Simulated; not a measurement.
BiSb: several calculations on one system

**1. A change**

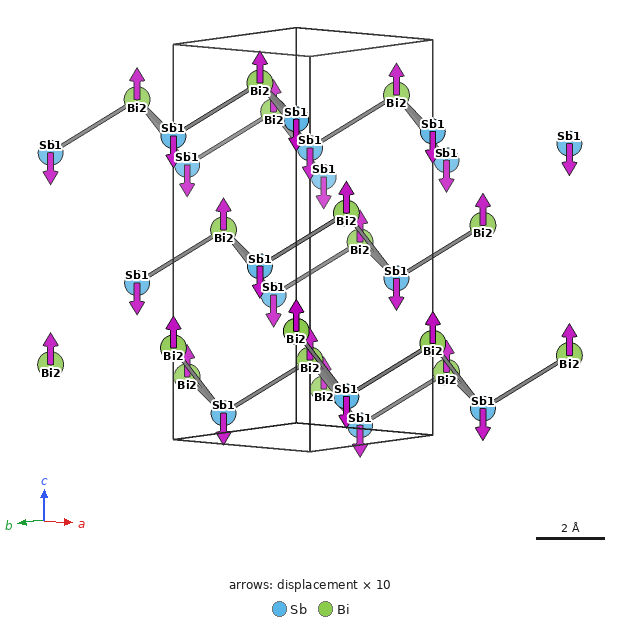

A symmetric starting cell of BiSb. The purple arrows show how the atoms are displaced (without the part that the change of the cell carries along), magnified 10 times. Besides, the cell is strained by −1.2 % along c and −2.7 % across it (volume −6.4 %). The picture is a ball-and-stick view of the conventional cell (3 times the calculation's cell), repeated 2 × 2 × 1 with one cell outlined, seen from a free direction. Lengths and directions refer to the drawn axes.

All numbers below come from DFT PBEsol, scalar-relativistic, plane waves, PAW. Settings: plane-wave cutoff 420 eV; k-point mesh 12 × 12 × 12; occupations gaussian; smearing width 0.05 eV; no spin polarisation.

Q: How are the atoms displaced, and what does the calculation give?

A: Atoms are displaced by 0.10 Å relative to the cell: Bi2 0.10 Å along +c, Sb1 0.10 Å along −c. No relaxation follows. The starting cell wasn't computed here and needn't be at equilibrium, so the pressure needn't be due to the change alone. Some distances before and after: Bi–Sb 3.529 → 3.326 Å, Bi–Sb 3.006 → 3.046 Å. The space group stays R3m (No. 160). The pressure is −0.4 GPa (not all of it need come from the change, since the unchanged cell can be under pressure at this level too). The principal stresses (compression positive) are −2.0 GPa along c and 0.3 GPa across it. The largest forces, 0.31 eV/Å, act on Sb1 and Bi2; on Sb1 it points along +c. The forces point straight back along the displacements (cosine −1.00).

**2. A change**

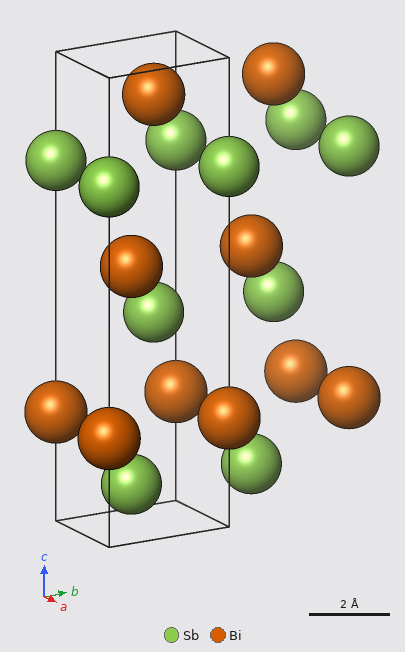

Reference structure: a symmetric starting cell of BiSb. Style: spheres-only. Shown: the conventional cell (3 times the calculation's cell), repeated 1 × 2 × 1 with one cell outlined, slightly off an axis. Lengths and directions refer to the drawn axes.

Level of theory: DFT PBEsol, scalar-relativistic, plane waves, PAW. Settings: plane-wave cutoff 420 eV; k-point mesh 12 × 12 × 12; occupations gaussian; smearing width 0.05 eV; no spin polarisation.

The variant: The cell is strained by −3.4 % along c and −0.4 % across it (volume −4.2 %) and atoms are displaced by 0.06 Å relative to the cell: Bi2 0.06 Å along +c, Sb1 0.06 Å along −c. No relaxation follows. The starting cell wasn't computed here and needn't be at equilibrium, so the pressure needn't be due to the change alone.

Input
```yaml
crystal:
  lattice:
    - [2.2172568777, 1.2801338552, 3.8397559756]
    - [-2.2172568777, 1.2801338552, 3.8397559756]
    - [0.0, -2.5602677103, 3.8397559756]
  atoms:
    - { symbol: Sb, position: [0.7629999028, 0.7629999028, 0.7629999028] }
    - { symbol: Bi, position: [0.2369987472, 0.2369987472, 0.2369987472] }
basis:
  ecutwfc: 420
kpoints:
  mp_grid: { grid: [12, 12, 12] }
hamiltonian:
  xc: pbesol
scf:
  occupations: { method: gaussian, width: 0.05 }
output:
  forces: true
  stress: true
  eigenvalues: true
```

### What is the effect?

The pressure is −0.9 GPa (not all of it need come from the change, since the unchanged cell can be under pressure at this level too). The principal stresses (compression positive) are −1.3 GPa along c and −0.8 GPa across it. The largest forces, 0.16 eV/Å, act on Sb1 and Bi2; on Bi2 it points along −c. The forces point straight back along the displacements (cosine −1.00). Some distances before and after: Bi–Sb 3.529 → 3.388 Å, Bi–Sb 3.006 → 3.030 Å. The space group stays R3m (No. 160).

The changed structure in the same view:

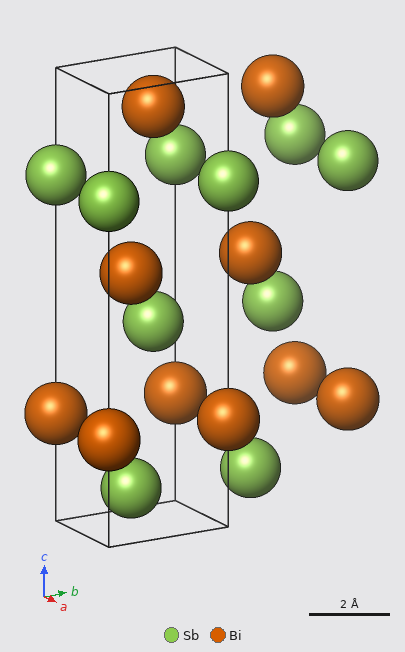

**3. Distortion**

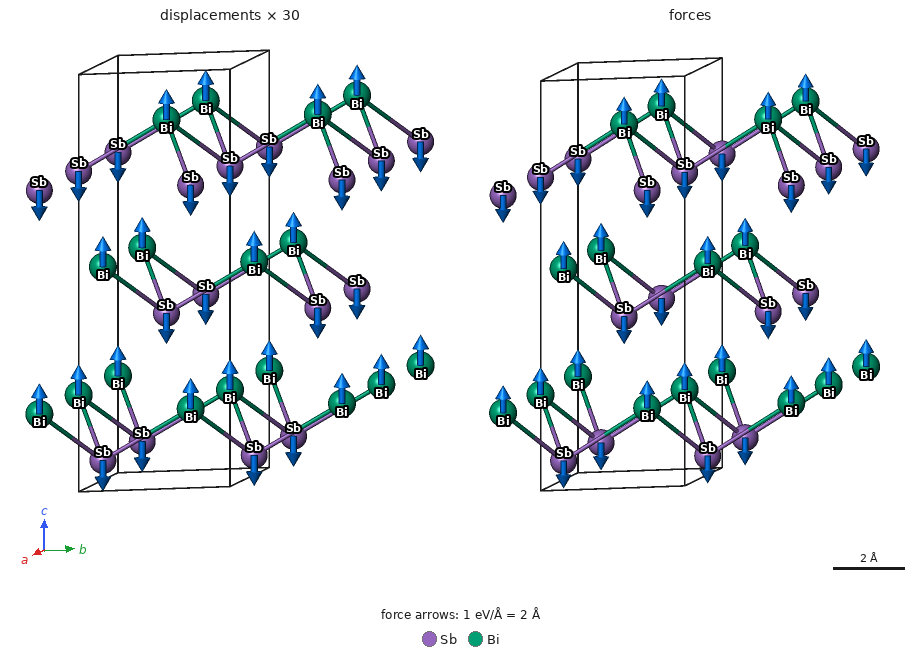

Left: a symmetric starting cell of BiSb, with blue arrows for the displacements applied to it (without the part that the change of the cell carries along). Right: the displaced structure with the computed forces. Besides, the cell is strained by −1.8 % along c and −4.8 % across it (volume −11.0 %). Style: ball-and-stick. Shown: the conventional cell (3 times the calculation's cell), repeated 2 × 2 × 1 with one cell outlined, slightly off an axis. Lengths and directions refer to the drawn axes.

Computed with an electronic-structure code, DFT PBEsol, scalar-relativistic, plane waves, PAW. (plane-wave cutoff 420 eV; k-point mesh 12 × 12 × 12; occupations gaussian; smearing width 0.05 eV; no spin polarisation)

Where do the forces point?

Answer. Atoms are displaced by 0.03 Å relative to the cell: Bi 0.03 Å along +c, Sb 0.03 Å along −c. No relaxation follows. The starting cell wasn't computed here and needn't be at equilibrium, so the pressure needn't be due to the change alone. The pressure is 4.6 GPa (not all of it need come from the change, since the unchanged cell can be under pressure at this level too). The principal stresses (compression positive) are 2.8 GPa along c and 5.5 GPa across it. The largest forces, 0.4 eV/Å, act on Sb and Bi; on the Bi atom it points along +c. Some distances before and after: Bi–Sb 3.006 → 2.918 Å. The space group stays R3m (No. 160). The forces point along the displacements (cosine 1.00).

Timing: 3 timed runs behind this (PBEsol single point; inputs of 2 atoms) took 12 to 14 s of wall time each, on one thread (processor not recorded). The program was a development build.
